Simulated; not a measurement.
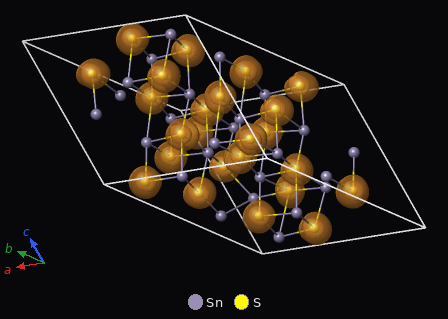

Figure. Sn25S24 (cell with a defect). Isosurface of the electron localisation function at 0.8 (orange), seen at an oblique angle. Core shells and regions of very low density are left out. Sticks mark near contacts.

The calculation used DFT PBE, scalar-relativistic, plane waves, PAW.

Identify the bonds, lone pairs and shells in this picture.

Answer. The ELF exceeds this value in 24 regions wrapped around S (the valence shell of each), counted in one cell of 49 atoms. Any copies at cell faces, edges or corners count once. Profiles from the grid: Sn–S (2.58 Å): the ELF peaks at about 0.85 in the valence shell of S, 0.8 Å from its nucleus, and is about 0.50 at the midpoint. Sn–Sn (2.92 Å): the ELF reaches about 0.55 near the midpoint.

Does the calculation make it a metal, or give it a gap?

Answer. It has no gap at the Fermi level in this calculation.

The PBE relaxation behind this (49 atoms in its input) took 10 min of wall time on 4 threads of Intel Xeon Platinum 8259CL (Skylake/Cascade Lake), with a peak memory of 7.2 GiB. The host was shared, so the time is rough. The program was a development build.
